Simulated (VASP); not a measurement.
**RhPb: geometry relaxation (part 1 of 3)**

RhPb (P6/mmm, 6 atoms in the cell), computed with Kohn-Sham DFT of a periodic cell, LDA, VASP PAW LDA potentials, recommended, no spin polarisation (VASP 6.6.1).

The structure derives from an entry of the Crystallography Open Database.

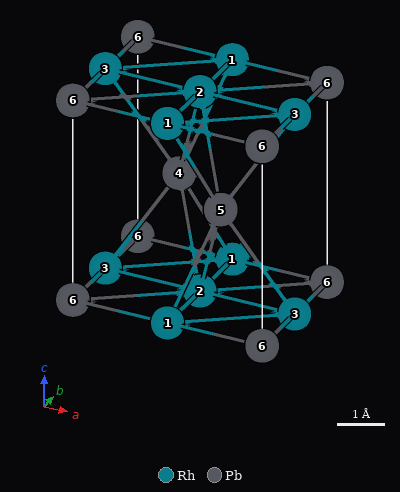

Fig. 1: The starting structure (ball-and-stick view of the cell of the calculation, seen slightly off an axis; atoms are numbered from 1 in the order of the input). Near neighbours in the crystal (not all of them lie inside the picture): Rh has 6 Pb at 2.75 to 2.84 Å and 4 Rh at 2.84 Å; Pb has 6 Rh at 2.75 to 2.84 Å.

**Results in brief**

- outcome: converged
- space group (tolerance 0.01 Å): P6/mmm (191)
- electrons treated: 87
- free energy: −39.3507 eV
- Fermi energy: 9.372 eV
- gap on the k-point mesh: none (metallic)
- pressure: 0.03 GPa
- final volume: 120.65 Å³
- largest force (length of the vector) at the end: under 0.001 eV/Å
- final cell: a = 5.624 Å, b = 5.624 Å, c = 4.405 Å, α = 90.00°, β = 90.00°, γ = 120.00°
- hardware: 2 threads of Intel Xeon (Emerald Rapids), 450 GiB of memory available, shared host
- wall time: 13 min (CPU time 26 min)
- peak memory: 0.47 GiB

**Remarks**

Spin–orbit coupling is left out, which matters for Pb.

**INCAR**
```
SYSTEM = RhPb
PREC = Accurate ; ENCUT = 600
EDIFF = 1E-6 ; ISMEAR = 1
SIGMA = 0.1 ; LREAL = .FALSE.
LASPH = .TRUE. ; NELM = 80
ALGO = Normal ; ISIF = 3
LWAVE = .FALSE. ; LCHARG = .FALSE.
GGA = CA ; IBRION = 2
NSW = 90 ; EDIFFG = -0.01
KPAR = 2
```

**KPOINTS**
```
Automatic mesh
0
G
  9 9 8
  0 0 0
```

**POSCAR**
```
RhPb
1.0
    5.6780000000      0.0000000000      0.0000000000
   -2.8390000000      4.9172922427      0.0000000000
    0.0000000000      0.0000000000      4.4280000000
Rh Pb
3 3
Direct
    0.5000000000      0.0000000000      0.0000000000
    0.5000000000      0.5000000000      0.0000000000
    0.0000000000      0.5000000000      0.0000000000
    0.3333333333      0.6666666667      0.5000000000
    0.6666666667      0.3333333333      0.5000000000
    0.0000000000      0.0000000000      0.0000000000
```

Launched with:
```bash
cat potpaw_LDA.64/Rh_pv/POTCAR potpaw_LDA.64/Pb_d/POTCAR > POTCAR
mpirun -np 2 vasp_std > vasp.out
```

**OSZICAR**
```
N       E                     dE             d eps       ncg     rms          rms(c)
DAV:   1     0.132479734152E+04    0.13248E+04   -0.50083E+04  6320   0.233E+03
DAV:   2     0.105703566347E+03   -0.12191E+04   -0.11918E+04  6344   0.675E+02
DAV:   3    -0.325813255970E+02   -0.13828E+03   -0.13138E+03  6828   0.243E+02
DAV:   4    -0.403862361206E+02   -0.78049E+01   -0.76763E+01  7924   0.572E+01
DAV:   5    -0.406319737215E+02   -0.24574E+00   -0.24544E+00  8596   0.102E+01    0.119E+01
DAV:   6    -0.395959715737E+02    0.10360E+01   -0.11809E+00  7592   0.885E+00    0.611E+00
DAV:   7    -0.393228678810E+02    0.27310E+00   -0.98272E-01  7856   0.666E+00    0.688E-01
DAV:   8    -0.393207379146E+02    0.21300E-02   -0.86607E-02  7172   0.279E+00    0.372E-01
DAV:   9    -0.393196987446E+02    0.10392E-02   -0.11911E-02  8712   0.109E+00    0.110E-01
DAV:  10    -0.393195797563E+02    0.11899E-03   -0.22843E-03  7848   0.611E-01    0.504E-02
DAV:  11    -0.393195633337E+02    0.16423E-04   -0.20798E-04  8748   0.139E-01    0.195E-02
DAV:  12    -0.393195602561E+02    0.30776E-05   -0.50589E-05  8016   0.972E-02    0.577E-03
DAV:  13    -0.393195608896E+02   -0.63349E-06   -0.69307E-06  6684   0.225E-02
   1 F= -.39319561E+02 E0= -.39320010E+02  d E =-.393196E+02
       N       E                     dE             d eps       ncg     rms          rms(c)
DAV:   1    -0.457716187672E+02   -0.64521E+01   -0.12555E+02  7404   0.103E+02    0.205E+01
DAV:   2    -0.409657506999E+02    0.48059E+01   -0.37917E+01  6472   0.433E+01    0.764E+00
DAV:   3    -0.393867342981E+02    0.15790E+01   -0.57270E+00  7556   0.200E+01    0.256E+00
DAV:   4    -0.392845755468E+02    0.10216E+00   -0.64969E-01  7804   0.631E+00    0.125E+00
DAV:   5    -0.392796772213E+02    0.48983E-02   -0.48415E-02  7620   0.147E+00    0.704E-01
DAV:   6    -0.392777241258E+02    0.19531E-02   -0.10812E-02  8092   0.688E-01    0.115E-01
DAV:   7    -0.392778212142E+02   -0.97088E-04   -0.10521E-03  8568   0.248E-01    0.318E-02
DAV:   8    -0.392778177067E+02    0.35074E-05   -0.51202E-05  7584   0.520E-02    0.975E-03
DAV:   9    -0.392778179891E+02   -0.28233E-06   -0.47853E-06  6104   0.221E-02
   2 F= -.39277818E+02 E0= -.39278371E+02  d E =0.417429E-01
       N       E                     dE             d eps       ncg     rms          rms(c)
DAV:   1    -0.417236513786E+02   -0.24458E+01   -0.46752E+01  7552   0.685E+01    0.105E+01
DAV:   2    -0.400296460915E+02    0.16940E+01   -0.15849E+01  6520   0.260E+01    0.488E+00
DAV:   3    -0.393898304991E+02    0.63982E+00   -0.21461E+00  7040   0.112E+01    0.175E+00
DAV:   4    -0.393512035872E+02    0.38627E-01   -0.28508E-01  7800   0.452E+00    0.509E-01
DAV:   5    -0.393506097647E+02    0.59382E-03   -0.15356E-02  7636   0.942E-01    0.277E-01
DAV:   6    -0.393503883044E+02    0.22146E-03   -0.25861E-03  8016   0.343E-01    0.475E-02
DAV:   7    -0.393504137797E+02   -0.25475E-04   -0.25762E-04  8628   0.128E-01    0.176E-02
DAV:   8    -0.393504101226E+02    0.36572E-05   -0.12262E-05  7424   0.294E-02    0.299E-03
DAV:   9    -0.393504102648E+02   -0.14226E-06   -0.22284E-06  4680   0.197E-02
   3 F= -.39350410E+02 E0= -.39350966E+02  d E =-.308494E-01
       N       E                     dE             d eps       ncg     rms          rms(c)
DAV:   1    -0.393508253774E+02   -0.41525E-03   -0.81548E-03  7448   0.874E-01    0.144E-01
DAV:   2    -0.393505119310E+02    0.31345E-03   -0.23858E-03  6504   0.338E-01    0.584E-02
DAV:   3    -0.393504187440E+02    0.93187E-04   -0.31235E-04  7184   0.142E-01    0.168E-02
DAV:   4    -0.393504122698E+02    0.64742E-05   -0.48555E-05  7584   0.591E-02    0.505E-03
DAV:   5    -0.393504123035E+02   -0.33633E-07   -0.47150E-06  5560   0.197E-02
   4 F= -.39350412E+02 E0= -.39350969E+02  d E =-.308514E-01
       N       E                     dE             d eps       ncg     rms          rms(c)
DAV:   1    -0.393548571345E+02   -0.44449E-02   -0.15558E-01  7380   0.238E+00    0.321E-01
DAV:   2    -0.393519212400E+02    0.29359E-02   -0.64719E-03  7892   0.101E+00    0.183E-01
DAV:   3    -0.393507900799E+02    0.11312E-02   -0.23192E-03  8308   0.427E-01    0.665E-02
DAV:   4    -0.393507076405E+02    0.82439E-04   -0.66236E-04  7892   0.175E-01    0.151E-02
DAV:   5    -0.393507072740E+02    0.36656E-06   -0.48829E-05  7996   0.944E-02    0.845E-03
DAV:   6    -0.393507072478E+02    0.26124E-07   -0.56233E-06  5832   0.170E-02
   5 F= -.39350707E+02 E0= -.39351256E+02  d E =-.294944E-03
```

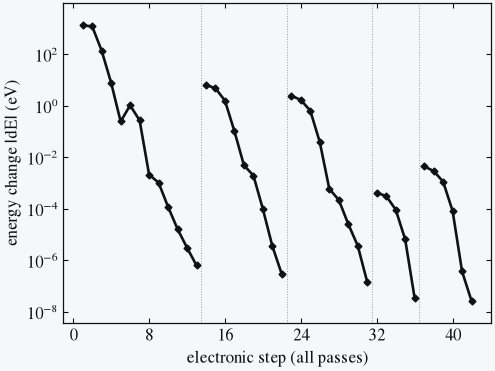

Fig. 2: Convergence of the self-consistent field: energy change |dE| against the electronic step. Each stretch between dotted lines is the SCF of one geometry step of a relaxation. The 5 ionic steps take 5 to 13 electronic steps each. The density is held fixed in the first few steps, and dE rises again when its update begins.

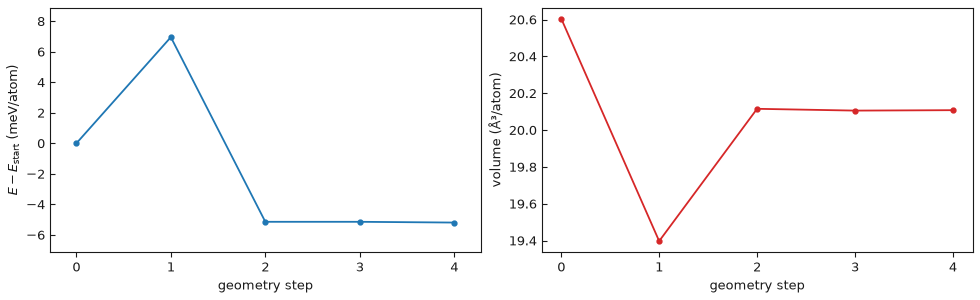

Fig. 3: Progress of the relaxation, step by step (steps are counted from 0).

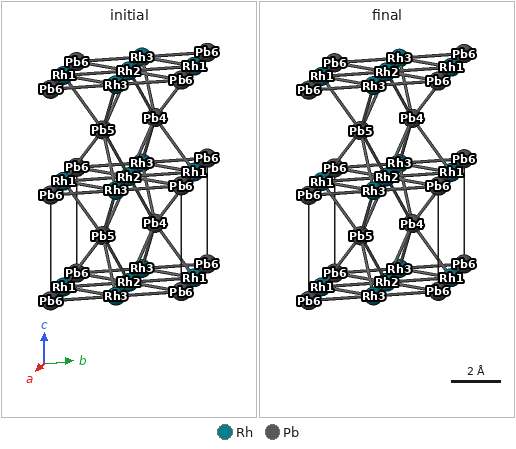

Fig. 4: Before (left) and after (right) the relaxation, at one scale (ball-and-stick view of the cell of the calculation, repeated 1 × 1 × 2, seen slightly off an axis). The atoms keep their places relative to the cell (all moves are under 0.005 Å). Cell: a = b 5.678 → 5.624 Å (−1.0 %), c 4.428 → 4.405 Å (−0.5 %). Volume −2.4 %. Distances before and after: Rh1–Rh2 2.839 → 2.812 Å, Rh1–Pb6 2.839 → 2.812 Å, Rh1–Pb4 2.755 → 2.736 Å. The space group stays P6/mmm (No. 191). Over 4 geometry steps the energy falls by 5.2 meV per atom. All forces vanish by symmetry, so only the cell relaxes. (Atoms are counted from 1 in the order of the input.)

**Parts of OUTCAR**
```
SYSTEM = RhPb
   PREC = Accurate
   ENCUT = 600
   EDIFF = 1E-6
   ISMEAR = 1
   LREAL = .FALSE.
   LASPH = .TRUE.
   NELM = 80
   ISIF = 3
   GGA = CA
   IBRION = 2
   NSW = 90
   EDIFFG = -0.01

 ion  position               nearest neighbor table
   1  0.500  0.000  0.000-   4 2.75   5 2.75   4 2.75   5 2.75   6 2.84   6 2.84   2 2.84   2 2.84
                             3 2.84   3 2.84
   2  0.500  0.500  0.000-   4 2.75   5 2.75   4 2.75   5 2.75   3 2.84   3 2.84   6 2.84   1 2.84
                             1 2.84   6 2.84
   3  0.000  0.500  0.000-   4 2.75   5 2.75   4 2.75   5 2.75   2 2.84   2 2.84   6 2.84   6 2.84
                             1 2.84   1 2.84
   4  0.333  0.667  0.500-   3 2.75   3 2.75   1 2.75   1 2.75   2 2.75   2 2.75   5 3.28   5 3.28
                             5 3.28   6 3.96   6 3.96   6 3.96   6 3.96   6 3.96   6 3.96
   5  0.667  0.333  0.500-   3 2.75   3 2.75   1 2.75   1 2.75   2 2.75   2 2.75   4 3.28   4 3.28
                             4 3.28   6 3.96   6 3.96   6 3.96   6 3.96   6 3.96   6 3.96
   6  0.000  0.000  0.000-   1 2.84   1 2.84   3 2.84   3 2.84   2 2.84   2 2.84   5 3.96   4 3.96
                             5 3.96   4 3.96   5 3.96   4 3.96   4 3.96   5 3.96   4 3.96   4 3.96

  LATTYP: Found a hexagonal cell.
 ALAT       =     5.6780000000
 C/A-ratio  =     0.7798520606

  Lattice vectors:

 A1 = (   5.6780000000,   0.0000000000,   0.0000000000)
 A2 = (  -2.8390000000,   4.9172922427,   0.0000000000)
 A3 = (   0.0000000000,   0.0000000000,   4.4280000000)

Analysis of symmetry for initial positions (statically):
=====================================================================
 Subroutine PRICEL returns:
 Original cell was already a primitive cell.

 Routine SETGRP: Setting up the symmetry group for a
 hexagonal supercell.

 Subroutine GETGRP returns: Found 24 space group operations
 (whereof 24 operations were pure point group operations)
 out of a pool of 24 trial point group operations.

The static configuration has the point symmetry D_6h.

Analysis of symmetry for dynamics (positions and initial velocities):
=====================================================================
 Subroutine PRICEL returns:
 Original cell was already a primitive cell.

 Routine SETGRP: Setting up the symmetry group for a
 hexagonal supercell.

 Subroutine GETGRP returns: Found 24 space group operations
 (whereof 24 operations were pure point group operations)
 out of a pool of 24 trial point group operations.

The dynamic configuration has the point symmetry D_6h.

 Subroutine INISYM returns: Found 24 space group operations
 (whereof 24 operations are pure point group operations),
 and found     1 'primitive' translations

----------------------------------------------------------------------------------------

                                     Primitive cell

  volume of cell :     123.6315

  direct lattice vectors                    reciprocal lattice vectors
     5.678000000  0.000000000  0.000000000     0.176118352  0.101681978  0.000000000
    -2.839000000  4.917292243  0.000000000     0.000000000  0.203363955  0.000000000
     0.000000000  0.000000000  4.428000000     0.000000000  0.000000000  0.225835592

  length of vectors
     5.678000000  5.678000000  4.428000000     0.203363955  0.203363955  0.225835592

  position of ions in fractional coordinates (direct lattice)
     0.500000000  0.000000000  0.000000000
     0.500000000  0.500000000  0.000000000
     0.000000000  0.500000000  0.000000000
     0.333333333  0.666666667  0.500000000
     0.666666667  0.333333333  0.500000000
     0.000000000  0.000000000  0.000000000

  ion indices of the primitive-cell ions
   primitive index   ion index
                 1           1
                 2           2
                 3           3
                 4           4
                 5           5
                 6           6

----------------------------------------------------------------------------------------

 KPOINTS: Automatic mesh

Automatic generation of k-mesh.
 Grid dimensions read from file:
 generate k-points for:    9    9    8

 Generating k-lattice:

  Cartesian coordinates                     Fractional coordinates (reciprocal lattice)
     0.019568706  0.011297998  0.000000000     0.111111111  0.000000000  0.000000000
     0.000000000  0.022595995  0.000000000     0.000000000  0.111111111  0.000000000
     0.000000000  0.000000000  0.028229449     0.000000000  0.000000000  0.125000000

  Length of vectors
     0.022595995  0.022595995  0.028229449

  Shift w.r.t. Gamma in fractional coordinates (k-lattice)
     0.000000000  0.000000000  0.000000000

 Subroutine IBZKPT returns following result:
 ===========================================

 Found     60 irreducible k-points:

 Following reciprocal coordinates:
            Coordinates               Weight
  0.000000  0.000000  0.000000      1.000000
  0.111111  0.000000  0.000000      6.000000
  0.222222  0.000000  0.000000      6.000000
  0.333333 -0.000000  0.000000      6.000000
  0.444444  0.000000  0.000000      6.000000
  0.111111  0.111111  0.000000      6.000000
  0.222222  0.111111  0.000000     12.000000
  0.333333  0.111111  0.000000     12.000000
  0.444444  0.111111  0.000000      6.000000
  0.222222  0.222222  0.000000      6.000000
  0.333333  0.222222  0.000000     12.000000
  0.333333  0.333333  0.000000      2.000000
  0.000000  0.000000  0.125000      2.000000
  0.111111  0.000000  0.125000     12.000000
  0.222222  0.000000  0.125000     12.000000
  0.333333 -0.000000  0.125000     12.000000
  0.444444  0.000000  0.125000     12.000000
  0.111111  0.111111  0.125000     12.000000
  0.222222  0.111111  0.125000     24.000000
  0.333333  0.111111  0.125000     24.000000
  0.444444  0.111111  0.125000     12.000000
  0.222222  0.222222  0.125000     12.000000
  0.333333  0.222222  0.125000     24.000000
  0.333333  0.333333  0.125000      4.000000
 [... further k-points ...]
```
